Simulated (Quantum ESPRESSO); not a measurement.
**Electronic-structure run of GePd (part 1 of 3)**

The run: band-structure run of GePd (Pnma, 8 atoms in the cell). Method and program: Kohn-Sham DFT of a periodic cell, LDA, GBRV 1.5 LDA, no spin polarisation (Quantum ESPRESSO 7.5).

The structure derives from an entry of the Crystallography Open Database.

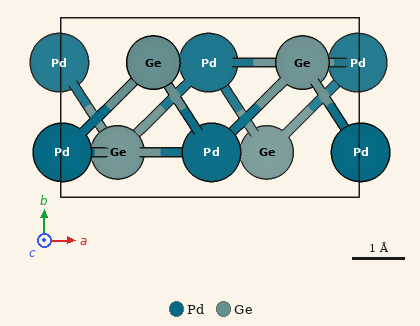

Fig. 1: The structure (ball-and-stick view of the cell of the calculation, along the c axis). An atom can appear more than once, as a periodic image.

Input file:
```
&CONTROL
  calculation = 'scf'
  prefix = 'pwscf'
  outdir = './tmp'
  pseudo_dir = './pseudo'
  tprnfor = .true.
  tstress = .true.
  disk_io = 'low'
/
&SYSTEM
  ibrav = 0
  celldm(1) = 8
  nat = 8
  ntyp = 2
  ecutwfc = 45
  ecutrho = 360
  nbnd = 76
  occupations = 'smearing'
  smearing = 'fd'
  degauss = 0.00367493
/
&ELECTRONS
  conv_thr = 1.6d-09
  electron_maxstep = 120
  mixing_beta = 0.5
/
ATOMIC_SPECIES
Pd   106.4200 pd_lda_v1.4.uspp.F.UPF
Ge    72.6300 ge_lda_v1.4.uspp.F.UPF
CELL_PARAMETERS alat
  1.3657995565733   0.0000000000000   0.0000000000000
  0.0000000000000   0.8222670799778   0.0000000000000
  0.0000000000000   0.0000000000000   1.4784744767541
ATOMIC_POSITIONS crystal
Pd     0.4950000000    0.7500000000    0.3340000000
Pd     0.5050000000    0.2500000000    0.6660000000
Pd     0.0050000000    0.2500000000    0.8340000000
Pd     0.9950000000    0.7500000000    0.1660000000
Ge     0.3100000000    0.7500000000    0.9250000000
Ge     0.6900000000    0.2500000000    0.0750000000
Ge     0.1900000000    0.2500000000    0.4250000000
Ge     0.8100000000    0.7500000000    0.5750000000
K_POINTS automatic
5 8 5 0 0 0
```

File bands.in:
```
&CONTROL
  calculation = 'bands'
  prefix = 'pwscf'
  outdir = './tmp'
  pseudo_dir = './pseudo'
  disk_io = 'low'
  verbosity = 'high'
/
&SYSTEM
  ibrav = 0
  celldm(1) = 8
  nat = 8
  ntyp = 2
  ecutwfc = 45
  ecutrho = 360
  nbnd = 76
  occupations = 'smearing'
  smearing = 'fd'
  degauss = 0.00367493
/
&ELECTRONS
  conv_thr = 1d-08
  electron_maxstep = 120
  mixing_beta = 0.5
  diago_full_acc = .true.
  startingwfc = 'random'
/
ATOMIC_SPECIES
Pd   106.4200 pd_lda_v1.4.uspp.F.UPF
Ge    72.6300 ge_lda_v1.4.uspp.F.UPF
CELL_PARAMETERS alat
  1.3657995565733   0.0000000000000   0.0000000000000
  0.0000000000000   0.8222670799778   0.0000000000000
  0.0000000000000   0.0000000000000   1.4784744767541
ATOMIC_POSITIONS crystal
Pd     0.4950000000    0.7500000000    0.3340000000
Pd     0.5050000000    0.2500000000    0.6660000000
Pd     0.0050000000    0.2500000000    0.8340000000
Pd     0.9950000000    0.7500000000    0.1660000000
Ge     0.3100000000    0.7500000000    0.9250000000
Ge     0.6900000000    0.2500000000    0.0750000000
Ge     0.1900000000    0.2500000000    0.4250000000
Ge     0.8100000000    0.7500000000    0.5750000000
K_POINTS crystal
60
 0.0000000000  0.0000000000  0.0000000000 1
 0.0000000000 -0.0833333333  0.0000000000 1
 0.0000000000 -0.1666666667  0.0000000000 1
 0.0000000000 -0.2500000000  0.0000000000 1
 0.0000000000 -0.3333333333  0.0000000000 1
 0.0000000000 -0.4166666667  0.0000000000 1
 0.0000000000 -0.5000000000  0.0000000000 1
-0.1666666667 -0.5000000000  0.0000000000 1
-0.3333333333 -0.5000000000  0.0000000000 1
-0.5000000000 -0.5000000000  0.0000000000 1
-0.5000000000 -0.4166666667  0.0000000000 1
-0.5000000000 -0.3333333333  0.0000000000 1
-0.5000000000 -0.2500000000  0.0000000000 1
-0.5000000000 -0.1666666667  0.0000000000 1
-0.5000000000 -0.0833333333  0.0000000000 1
-0.5000000000  0.0000000000  0.0000000000 1
-0.3333333333  0.0000000000  0.0000000000 1
-0.1666666667  0.0000000000  0.0000000000 1
 0.0000000000  0.0000000000  0.0000000000 1
 0.0000000000  0.0000000000 -0.1666666667 1
 0.0000000000  0.0000000000 -0.3333333333 1
 0.0000000000  0.0000000000 -0.5000000000 1
 0.0000000000 -0.0714285714 -0.5000000000 1
 0.0000000000 -0.1428571429 -0.5000000000 1
 0.0000000000 -0.2142857143 -0.5000000000 1
 0.0000000000 -0.2857142857 -0.5000000000 1
 0.0000000000 -0.3571428571 -0.5000000000 1
 0.0000000000 -0.4285714286 -0.5000000000 1
 0.0000000000 -0.5000000000 -0.5000000000 1
-0.1250000000 -0.5000000000 -0.5000000000 1
-0.2500000000 -0.5000000000 -0.5000000000 1
-0.3750000000 -0.5000000000 -0.5000000000 1
-0.5000000000 -0.5000000000 -0.5000000000 1
-0.5000000000 -0.4375000000 -0.5000000000 1
-0.5000000000 -0.3750000000 -0.5000000000 1
-0.5000000000 -0.3125000000 -0.5000000000 1
-0.5000000000 -0.2500000000 -0.5000000000 1
-0.5000000000 -0.1875000000 -0.5000000000 1
-0.5000000000 -0.1250000000 -0.5000000000 1
-0.5000000000 -0.0625000000 -0.5000000000 1
-0.5000000000  0.0000000000 -0.5000000000 1
-0.3750000000  0.0000000000 -0.5000000000 1
-0.2500000000  0.0000000000 -0.5000000000 1
-0.1250000000  0.0000000000 -0.5000000000 1
 0.0000000000  0.0000000000 -0.5000000000 1
-0.5000000000  0.0000000000  0.0000000000 1
-0.5000000000  0.0000000000 -0.1250000000 1
-0.5000000000  0.0000000000 -0.2500000000 1
-0.5000000000  0.0000000000 -0.3750000000 1
-0.5000000000  0.0000000000 -0.5000000000 1
 0.0000000000 -0.5000000000 -0.5000000000 1
 0.0000000000 -0.5000000000 -0.3750000000 1
 0.0000000000 -0.5000000000 -0.2500000000 1
 0.0000000000 -0.5000000000 -0.1250000000 1
 0.0000000000 -0.5000000000  0.0000000000 1
-0.5000000000 -0.5000000000  0.0000000000 1
-0.5000000000 -0.5000000000 -0.1250000000 1
-0.5000000000 -0.5000000000 -0.2500000000 1
-0.5000000000 -0.5000000000 -0.3750000000 1
-0.5000000000 -0.5000000000 -0.5000000000 1
```

Hardware: 2 threads of Arm Neoverse N1, 98 GiB of memory available, shared host.

Launch command:
```bash
OMP_NUM_THREADS=1 mpirun -n 2 pw.x -nk 2 -in pw.in > pw.out
OMP_NUM_THREADS=1 mpirun -n 2 pw.x -nk 2 -in bands.in > bands.out
```

What the program printed:
```
This program is part of the open-source Quantum ESPRESSO suite
     for quantum simulation of materials; please cite
         "P. Giannozzi et al., J. Phys.:Condens. Matter 21 395502 (2009);
         "P. Giannozzi et al., J. Phys.:Condens. Matter 29 465901 (2017);
         "P. Giannozzi et al., J. Chem. Phys. 152 154105 (2020);
          URL
     in publications or presentations arising from this work. More details at

     Message from routine setup:
     using ibrav=0 with symmetry is DISCOURAGED, use correct ibrav instead

     K-points division:     npool     =       2
     Subspace diagonalization in iterative solution of the eigenvalue problem:
     a serial algorithm will be used

     G-vector sticks info
     --------------------
     sticks:   dense  smooth     PW     G-vecs:    dense   smooth      PW
     Sum        2047    1031    303                97997    34633    5553

     Using Slab Decomposition

     bravais-lattice index     =            0
     lattice parameter (alat)  =       8.0000  a.u.
     unit-cell volume          =     850.1267 (a.u.)^3
     number of atoms/cell      =            8
     number of atomic types    =            2
     number of electrons       =       120.00
     number of Kohn-Sham states=           76
     kinetic-energy cutoff     =      45.0000  Ry
     charge density cutoff     =     360.0000  Ry
     scf convergence threshold =      1.6E-09
     mixing beta               =       0.5000
     number of iterations used =            8  plain     mixing
     Exchange-correlation=  SLA  PZ   NOGX NOGC
                           (   1   1   0   0   0   0   0)

     celldm(1)=   8.000000  celldm(2)=   0.000000  celldm(3)=   0.000000
     celldm(4)=   0.000000  celldm(5)=   0.000000  celldm(6)=   0.000000

     crystal axes: (cart. coord. in units of alat)
               a(1) = (   1.365800   0.000000   0.000000 )
               a(2) = (   0.000000   0.822267   0.000000 )
               a(3) = (   0.000000   0.000000   1.478474 )

     reciprocal axes: (cart. coord. in units 2 pi/alat)
               b(1) = (  0.732172  0.000000  0.000000 )
               b(2) = (  0.000000  1.216150  0.000000 )
               b(3) = (  0.000000  0.000000  0.676373 )

     PseudoPot. # 1 for Pd read from file:
     pd_lda_v1.4.uspp.F.UPF
     Pseudo is Ultrasoft + core correction, Zval = 16.0
     Generated by new atomic code, or converted to UPF format
     Using radial grid of  887 points,  6 beta functions with:
                l(1) =   0
                l(2) =   0
                l(3) =   1
                l(4) =   1
                l(5) =   2
                l(6) =   2
     Q(r) pseudized with  8 coefficients,  rinner =    1.130   1.130   1.130
                                                       1.130   1.130

     PseudoPot. # 2 for Ge read from file:
     ge_lda_v1.4.uspp.F.UPF
     Pseudo is Ultrasoft + core correction, Zval = 14.0
     Generated by new atomic code, or converted to UPF format
     Using radial grid of  873 points,  6 beta functions with:
                l(1) =   0
                l(2) =   0
                l(3) =   1
                l(4) =   1
                l(5) =   2
                l(6) =   2
     Q(r) pseudized with  8 coefficients,  rinner =    1.400   1.400   1.400
                                                       1.400   1.400

     atomic species   valence    mass     pseudopotential
     Pd               16.00   106.42000     Pd( 1.00)
     Ge               14.00    72.63000     Ge( 1.00)

      8 Sym. Ops., with inversion, found ( 6 have fractional translation)

   Cartesian axes

     site n.     atom                  positions (alat units)
         1        Pd     tau(   1) = (   0.6760708   0.6167003   0.4938105  )
         2        Pd     tau(   2) = (   0.6897288   0.2055668   0.9846640  )
         3        Pd     tau(   3) = (   0.0068290   0.2055668   1.2330477  )
         4        Pd     tau(   4) = (   1.3589706   0.6167003   0.2454268  )
         5        Ge     tau(   5) = (   0.4233979   0.6167003   1.3675889  )
         6        Ge     tau(   6) = (   0.9424017   0.2055668   0.1108856  )
         7        Ge     tau(   7) = (   0.2595019   0.2055668   0.6283517  )
         8        Ge     tau(   8) = (   1.1062976   0.6167003   0.8501228  )

     number of k points=    45  Fermi-Dirac smearing, width (Ry)=  0.0037
                       cart. coord. in units 2pi/alat
        k(    1) = (   0.0000000   0.0000000   0.0000000), wk =   0.0100000
        k(    2) = (   0.0000000   0.0000000   0.1352746), wk =   0.0200000
        k(    3) = (   0.0000000   0.0000000   0.2705491), wk =   0.0200000
        k(    4) = (   0.0000000   0.1520187   0.0000000), wk =   0.0200000
        k(    5) = (   0.0000000   0.1520187   0.1352746), wk =   0.0400000
        k(    6) = (   0.0000000   0.1520187   0.2705491), wk =   0.0400000
        k(    7) = (   0.0000000   0.3040375   0.0000000), wk =   0.0200000
        k(    8) = (   0.0000000   0.3040375   0.1352746), wk =   0.0400000
        k(    9) = (   0.0000000   0.3040375   0.2705491), wk =   0.0400000
        k(   10) = (   0.0000000   0.4560562   0.0000000), wk =   0.0200000
        k(   11) = (   0.0000000   0.4560562   0.1352746), wk =   0.0400000
        k(   12) = (   0.0000000   0.4560562   0.2705491), wk =   0.0400000
        k(   13) = (   0.0000000  -0.6080749   0.0000000), wk =   0.0100000
        k(   14) = (   0.0000000  -0.6080749   0.1352746), wk =   0.0200000
        k(   15) = (   0.0000000  -0.6080749   0.2705491), wk =   0.0200000
        k(   16) = (   0.1464344   0.0000000   0.0000000), wk =   0.0200000
        k(   17) = (   0.1464344   0.0000000   0.1352746), wk =   0.0400000
        k(   18) = (   0.1464344   0.0000000   0.2705491), wk =   0.0400000
        k(   19) = (   0.1464344   0.1520187   0.0000000), wk =   0.0400000
        k(   20) = (   0.1464344   0.1520187   0.1352746), wk =   0.0800000
        k(   21) = (   0.1464344   0.1520187   0.2705491), wk =   0.0800000
        k(   22) = (   0.1464344   0.3040375   0.0000000), wk =   0.0400000
        k(   23) = (   0.1464344   0.3040375   0.1352746), wk =   0.0800000
        k(   24) = (   0.1464344   0.3040375   0.2705491), wk =   0.0800000
        k(   25) = (   0.1464344   0.4560562   0.0000000), wk =   0.0400000
        k(   26) = (   0.1464344   0.4560562   0.1352746), wk =   0.0800000
        k(   27) = (   0.1464344   0.4560562   0.2705491), wk =   0.0800000
        k(   28) = (   0.1464344  -0.6080749   0.0000000), wk =   0.0200000
        k(   29) = (   0.1464344  -0.6080749   0.1352746), wk =   0.0400000
        k(   30) = (   0.1464344  -0.6080749   0.2705491), wk =   0.0400000
        k(   31) = (   0.2928687   0.0000000   0.0000000), wk =   0.0200000
        k(   32) = (   0.2928687   0.0000000   0.1352746), wk =   0.0400000
        k(   33) = (   0.2928687   0.0000000   0.2705491), wk =   0.0400000
        k(   34) = (   0.2928687   0.1520187   0.0000000), wk =   0.0400000
        k(   35) = (   0.2928687   0.1520187   0.1352746), wk =   0.0800000
        k(   36) = (   0.2928687   0.1520187   0.2705491), wk =   0.0800000
        k(   37) = (   0.2928687   0.3040375   0.0000000), wk =   0.0400000
        k(   38) = (   0.2928687   0.3040375   0.1352746), wk =   0.0800000
        k(   39) = (   0.2928687   0.3040375   0.2705491), wk =   0.0800000
        k(   40) = (   0.2928687   0.4560562   0.0000000), wk =   0.0400000
        k(   41) = (   0.2928687   0.4560562   0.1352746), wk =   0.0800000
        k(   42) = (   0.2928687   0.4560562   0.2705491), wk =   0.0800000
        k(   43) = (   0.2928687  -0.6080749   0.0000000), wk =   0.0200000
        k(   44) = (   0.2928687  -0.6080749   0.1352746), wk =   0.0400000
        k(   45) = (   0.2928687  -0.6080749   0.2705491), wk =   0.0400000

     Dense  grid:    97997 G-vectors     FFT dimensions: (  72,  40,  72)

     Smooth grid:    34633 G-vectors     FFT dimensions: (  48,  30,  54)

     Initial potential from superposition of free atoms

     starting charge     117.9971, renormalised to     120.0000

     negative rho (up, down):  2.946E-01 0.000E+00
     Starting wfcs are   84 randomized atomic wfcs

     Self-consistent Calculation

     iteration #  1     ecut=    45.00 Ry     beta= 0.50
     Davidson diagonalization with overlap
     ethr =  1.00E-02,  avg # of iterations =  5.3

     negative rho (up, down):  2.941E-01 0.000E+00

     total energy              =   -1645.37166734 Ry
     estimated scf accuracy    <       5.59470195 Ry

     iteration #  2     ecut=    45.00 Ry     beta= 0.50
     Davidson diagonalization with overlap
     ethr =  4.66E-03,  avg # of iterations =  2.0

     negative rho (up, down):  3.003E-01 0.000E+00

     total energy              =   -1646.99429993 Ry
     estimated scf accuracy    <       5.28398247 Ry

     iteration #  3     ecut=    45.00 Ry     beta= 0.50
     Davidson diagonalization with overlap
     ethr =  4.40E-03,  avg # of iterations =  2.0

     negative rho (up, down):  3.030E-01 0.000E+00

     total energy              =   -1647.78303576 Ry
     estimated scf accuracy    <       0.02854433 Ry

     iteration #  4     ecut=    45.00 Ry     beta= 0.50
     Davidson diagonalization with overlap
     ethr =  2.38E-05,  avg # of iterations =  5.8

     negative rho (up, down):  3.047E-01 0.000E+00

     total energy              =   -1647.78909561 Ry
     estimated scf accuracy    <       0.00444068 Ry

     iteration #  5     ecut=    45.00 Ry     beta= 0.50
     Davidson diagonalization with overlap
     ethr =  3.70E-06,  avg # of iterations =  2.5

     negative rho (up, down):  3.056E-01 0.000E+00

     total energy              =   -1647.78973773 Ry
     estimated scf accuracy    <       0.00027189 Ry

     iteration #  6     ecut=    45.00 Ry     beta= 0.50
     Davidson diagonalization with overlap
     ethr =  2.27E-07,  avg # of iterations =  2.0

     negative rho (up, down):  3.058E-01 0.000E+00

     total energy              =   -1647.78977647 Ry
     estimated scf accuracy    <       0.00001092 Ry

     iteration #  7     ecut=    45.00 Ry     beta= 0.50
     Davidson diagonalization with overlap
     ethr =  9.10E-09,  avg # of iterations =  2.1

     negative rho (up, down):  3.058E-01 0.000E+00

     total energy              =   -1647.78977869 Ry
     estimated scf accuracy    <       0.00000011 Ry

     iteration #  8     ecut=    45.00 Ry     beta= 0.50
     Davidson diagonalization with overlap
     ethr =  9.44E-11,  avg # of iterations =  4.7

     negative rho (up, down):  3.058E-01 0.000E+00

     total energy              =   -1647.78977877 Ry
     estimated scf accuracy    <          8.7E-09 Ry

     iteration #  9     ecut=    45.00 Ry     beta= 0.50
     Davidson diagonalization with overlap
     ethr =  7.28E-12,  avg # of iterations =  2.1

     negative rho (up, down):  3.058E-01 0.000E+00

     total energy              =   -1647.78977877 Ry
     estimated scf accuracy    <          2.7E-09 Ry

     iteration # 10     ecut=    45.00 Ry     beta= 0.50
     Davidson diagonalization with overlap
     ethr =  2.25E-12,  avg # of iterations =  2.0

     negative rho (up, down):  3.058E-01 0.000E+00

     End of self-consistent calculation

          k = 0.0000 0.0000 0.0000 (  4333 PWs)   bands (ev):

   -35.3712 -35.3576 -35.3553 -35.3041 -35.2806 -35.2559 -35.2501 -35.2402
   -35.1769 -35.1746 -35.1623 -35.1564  -9.2812  -9.2784  -9.2661  -9.2583
    -9.2512  -9.2506  -9.2446  -9.2368  -9.2362  -9.2324  -9.2311  -9.2243
    -9.2243  -9.2226  -9.2171  -9.2170  -9.2159  -9.2148  -9.2140  -9.2089
     3.3668   5.6920   6.4454   6.9634   9.1665   9.2268  10.2348  10.5700
    10.7681  10.7924  10.9289  11.1243  11.1630  11.2716  11.6274  11.9713
    11.9911  12.0778  12.2640  12.7774  12.8852  12.9545  13.2197  13.4007
    13.5422  13.7489  14.7898  15.5743  15.7201  16.3584  19.4434  19.5421
    19.5646  20.0823  20.1592  21.8247  21.9632  22.1750  22.7362  22.7741
    24.1972  25.2780  25.3887  26.2142

          k = 0.0000 0.0000 0.1353 (  4333 PWs)   bands (ev):

   -35.3707 -35.3625 -35.3480 -35.3119 -35.2730 -35.2554 -35.2507 -35.2427
   -35.1768 -35.1749 -35.1617 -35.1569  -9.2808  -9.2785  -9.2652  -9.2587
    -9.2511  -9.2507  -9.2443  -9.2373  -9.2357  -9.2321  -9.2311  -9.2256
    -9.2242  -9.2216  -9.2188  -9.2165  -9.2165  -9.2143  -9.2131  -9.2096
     3.5135   5.2910   6.6022   6.9419   8.8914   9.9247  10.2288  10.6344
    10.6698  10.7657  10.8096  11.0413  11.1490  11.3146  11.4732  11.7080
    12.0676  12.3147  12.4560  12.7452  12.8407  12.9422  13.1258  13.1899
    13.6892  13.8038  14.3993  16.0167  16.2405  16.5366  18.8886  18.9758
    19.4309  19.7560  20.5039  21.7531  22.1028  22.4357  22.8367  23.7899
    24.0348  25.0117  25.2375  25.4458

          k = 0.0000 0.0000 0.2705 (  4324 PWs)   bands (ev):

   -35.3691 -35.3665 -35.3374 -35.3249 -35.2607 -35.2540 -35.2522 -35.2499
   -35.1763 -35.1756 -35.1602 -35.1584  -9.2799  -9.2790  -9.2629  -9.2603
    -9.2510  -9.2509  -9.2427  -9.2399  -9.2327  -9.2314  -9.2311  -9.2288
    -9.2234  -9.2214  -9.2200  -9.2182  -9.2145  -9.2132  -9.2126  -9.2117
     3.9376   4.5796   6.7734   6.8795   9.1516   9.8126  10.3710  10.4157
    10.7703  10.7828  10.8679  11.0046  11.2224  11.3560  11.3717  11.4179
    12.3735  12.5444  12.5981  12.7053  12.7131  12.9503  12.9577  13.0644
    13.5584  13.7226  14.6469  15.8047  16.9671  17.1704  18.0385  18.2838
    19.2026  19.9306  21.0659  21.5134  22.2664  22.6400  23.3599  23.6022
    23.8649  24.3384  24.5578  25.3216

          k = 0.0000 0.1520 0.0000 (  4350 PWs)   bands (ev):
```

Timing: the LDA band structure behind this (8 atoms in its input) took 12 min of wall time on 2 MPI ranks of Arm Neoverse N1. The machine was shared with other jobs.
